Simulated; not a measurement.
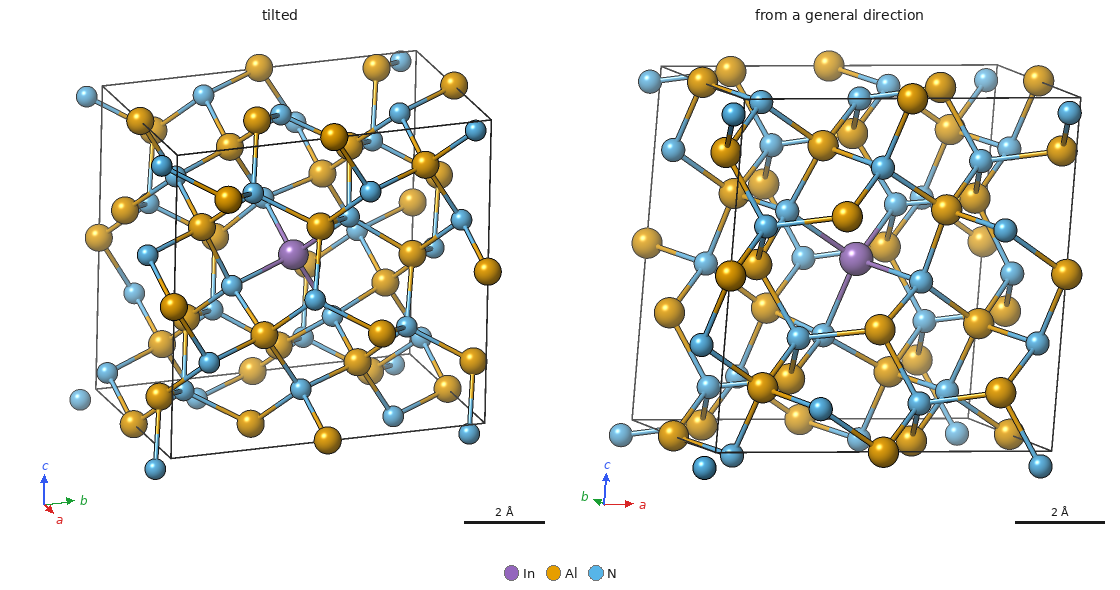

View slightly off an axis and from a general direction, drawn as a ball-and-stick model. Thin lines show the supercell, with boundary atoms drawn in all their periodic places. The host is AlN, in a cell of 48 sites, and the cell is neutral.

Question: What kind of defect was put in?

Answer: Indium on an aluminium site (a substitutional impurity). It is bonded to four N in a tetrahedral arrangement at about 2.1 Å.

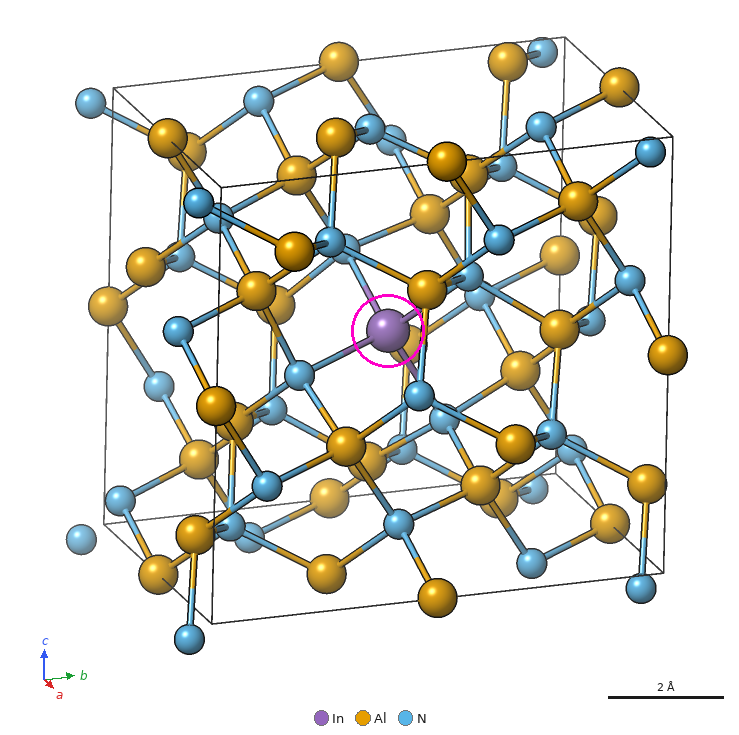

The same cell with a ring at the defect's site.

The atoms were relaxed in the host's cell with DFT PBE, scalar-relativistic, plane waves, PAW.

Time and hardware: the PBE relaxation behind this (48 atoms in its input) took 31 s on 4 threads of Arm Neoverse V2, with a peak memory of 1 GiB. The machine was shared, and the program was a development build.
